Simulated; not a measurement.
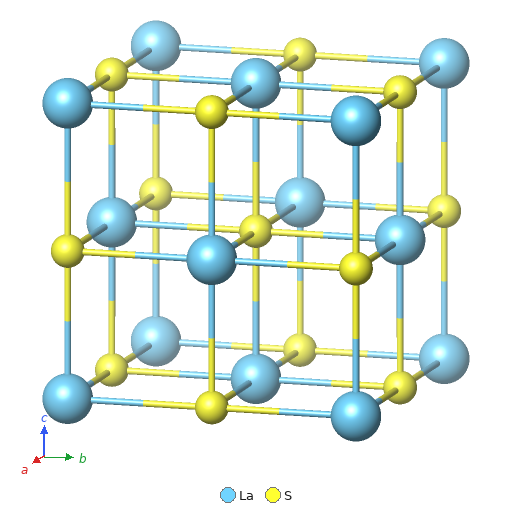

System: LaS, space group Fm-3m (No. 225). The picture shows the conventional cell.

The given structure:
```
CELL_PARAMETERS angstrom
0.00000 2.92700 2.92700
2.92700 0.00000 2.92700
2.92700 2.92700 0.00000
ATOMIC_POSITIONS crystal
La 0.00000 0.00000 0.00000
S 0.50000 0.50000 0.50000
```

Method: all-electron LAPW DFT, no spin polarisation; energies at scaled volumes of the given cell, shape and fractions fixed, counted from the fit's minimum, third-order Birch-Murnaghan fit. Level: r2SCAN.

- k mesh: 8×8×8
- occupations: Fermi–Dirac
- smearing width: 0.05 eV
- potentials: all electron LAPW, scalar relativistic
- program settings: basis error eV/atom 0.001

Predict the energy and pressure against volume. The volume takes the values 23.57, 24.07, 24.57, 25.08, 25.58, 26.08, 26.58 Å³/atom.

A third-order Birch–Murnaghan fit gives V0 = 25.55 Å³/atom, B0 = 84 GPa and B′ = 4.4. The energy is 46.35 meV/atom at volume 23.57 Å³/atom and 10.18 meV/atom at 26.58 Å³/atom; the lowest computed point is at volume 25.58 Å³/atom (0.01 meV/atom), in a single well. The pressure falls from 8.08 GPa at volume 23.57 Å³/atom to −3.05 GPa at 26.58 Å³/atom, and changes sign near 25.55 Å³/atom.

| volume (Å³/atom) | energy (meV/atom) | pressure (GPa) |
| --- | --- | --- |
| 23.57 | 46.35 | 8.08 |
| 24.07 | 24.86 | 5.70 |
| 24.57 | 10.43 | 3.56 |
| 25.08 | 2.36 | 1.63 |
| 25.58 | 0.01 | −0.10 |
| 26.08 | 2.79 | −1.65 |
| 26.58 | 10.18 | −3.05 |

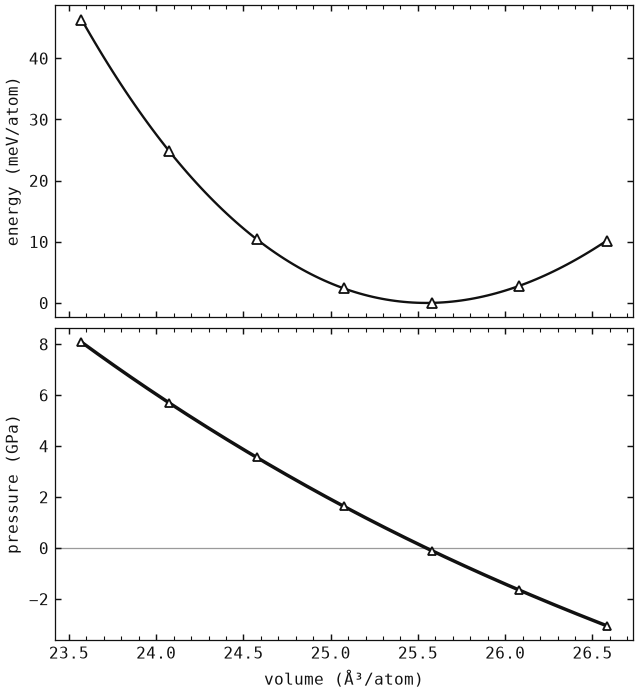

The r2SCAN equation of state behind this (2 atoms in its input) took 34 s of wall time on 2 threads of Arm Neoverse V1. The host was shared, so the time is rough. The program was a development build.
